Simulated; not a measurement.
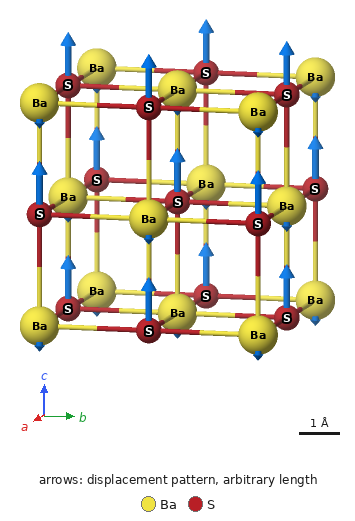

The lowest optical mode of a crystal of BaS relaxed at 25 GPa, space group Fm-3m (No. 225), at the zone centre. The blue arrows are the displacements of the atoms (eigenvector over the root of the mass), of arbitrary overall length and sign. Style: ball-and-stick. Shown: the conventional cell (4 times the calculation's cell), slightly off an axis. Lengths and directions refer to the drawn axes.

The calculation used an electronic-structure code, DFT PBEsol, scalar-relativistic, plane waves, PAW.

Input
```yaml
crystal:
  lattice:
    - [0.0, 2.8792967765, 2.8792967765]
    - [2.8792967765, 0.0, 2.8792967765]
    - [2.8792967765, 2.8792967765, 0.0]
  atoms:
    - { symbol: Ba, position: [0.0, 0.0, 0.0] }
    - { symbol: S, position: [0.5, 0.5, 0.5] }
basis:
  ecutwfc: 420
kpoints:
  mp_grid: { grid: [8, 8, 8] }
hamiltonian:
  xc: pbesol
scf:
  occupations: { method: fixed }
output:
  eigenvalues: true
phonons:
  method: dfpt
  dielectric: true
  rigid_motions: translations
  eigenvectors: true
```

Command:
```bash
dft run input.yaml --threads 1 --pin off --max-ram 1228MiB --backend cpu --events-out ev --progress --plain --runs-dir out
```

Frequencies are those without the non-analytic (LO–TO) term.

Question: Is this crystal at a minimum with respect to the drawn distortion?

Answer: Yes: this softest mode has a real frequency, and so have all others here. That speaks for this wave vector alone: the rest of the zone isn't judged here. This is the T₁u mode (triply degenerate; one member of the set is drawn) at 225 cm⁻¹, the only optical level, infrared-active by symmetry. The S sublattice moves against the Ba sublattice, along c; it stretches short Ba–S bonds (2.88 Å); the kinetic energy is shared as S 81 %, Ba 19 %. Its infrared intensity is 24 (D/Å)²/amu for the set. The value is the transverse one; the longitudinal partner lies at 321 cm⁻¹.

Time and hardware: the PBEsol phonon run behind this needed 34 s of wall time on one thread of Arm Neoverse V2, with a peak memory of 0.46 GiB. The host was shared, and the program was a development build.
